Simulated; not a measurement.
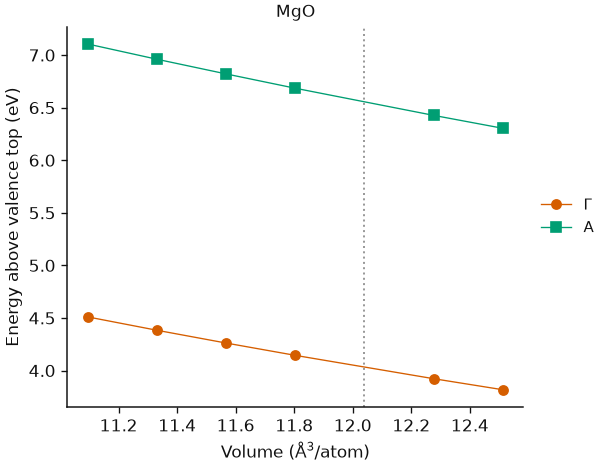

Lowest conduction level at each named k point, counted from the valence-band top at Γ. One run is left out (dotted line).

System: wurtzite MgO, space group P6_3mc (No. 186), 4 atoms in the cell. The cell is scaled at fixed shape and fractional positions. At 11.80 Å³/atom, a = 3.308 Å, c = 4.983 Å (hexagonal axes). Level of theory: r2SCAN, built-in PAW, no spin polarisation, no spin-orbit coupling, 9×9×6 k mesh, 500 eV cutoff.

| volume | Γ (eV) | A (eV) | pressure (GPa) |
| --- | --- | --- | --- |
| 11.10 Å³/atom | 4.51 | 7.10 | 8.2 |
| 11.33 Å³/atom | 4.38 | 6.96 | 5.0 |
| 11.57 Å³/atom | 4.26 | 6.82 | 2.1 |
| 11.80 Å³/atom | 4.14 | 6.68 | −0.6 |
| 12.28 Å³/atom | 3.92 | 6.43 | −5.1 |
| 12.51 Å³/atom | 3.82 | 6.30 | −7.0 |

**Fill in the row for 12.04 Å³/atom.**

Fits through the other points against the logarithm of the volume give 4.03 eV at Γ and 6.56 eV at A (straight lines). The run itself gives 4.03 and 6.55 eV, within 0.01 eV of the estimates.

**Which of these conduction levels is lowest, and does that change?**

The lowest is the one at Γ, over the whole range, so among these points the gap stays direct.

**What are the deformation potentials dE/d ln V?**

Straight lines against ln V have slopes of −5.8 eV at Γ and −6.7 eV at A.

The PAW data sets were made with another functional. LDA, GGA and most meta-GGA functionals understate gaps. The usual form of MgO is rocksalt.

Cost: 7 timed runs behind this (r2SCAN single point; inputs of 4 atoms) took 5.3 to 6.6 s of wall time each (median 5.7 s), on one thread of Intel Xeon at 2.3 GHz. Launch command: `dft run input.yaml --threads 1 --pin off --max-ram 3584MiB --backend cpu --events-out ev --progress --plain --runs-dir out`. The hosts were shared, and the program was a development build.
